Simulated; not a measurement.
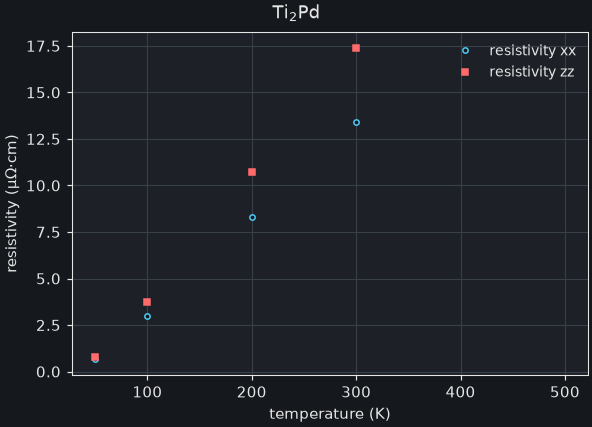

Plotted: resistivity xx and resistivity zz against temperature for Ti₂Pd, space group I4/mmm (No. 139).

Cell as given: a = 5.354 Å, b = 5.354 Å, c = 5.354 Å, α = 146.48°, β = 146.48°, γ = 48.14°; 3 atoms.

How it was computed, with an electronic-structure code: plane-wave density functional theory, PAW datasets, Methfessel-Paxton smearing 0.2 eV: resistivity and Hall coefficient from the Boltzmann equation with scattering by harmonic phonons alone, displaced supercell. Level: PBEsol, no spin polarisation.

```
    setting      value
    PAW set     soft_2
wave cutoff     420 eV
     k mesh   16×16×16
  supercell  (2, 2, 2)
  fine mesh   32×32×32
```

The point at temperature 500 K is left out of the plot. What does the calculation give there?

```
temperature (K)  resistivity xx (μΩ·cm)  resistivity zz (μΩ·cm)
            500                    23.5                    30.6
```

Note: small supercell, couplings not converged in it.

Cost: the PBEsol phonon run behind this took 17 min (wall time) on 8 threads of AMD EPYC 7R43 (Zen 3), with a peak memory of 11 GiB. Launch command: `dft run input.yaml --threads 8 --pin off --max-ram 15360MiB --backend cpu --events-out ev --progress --plain --runs-dir out`. The host was shared, and the program was a development build.
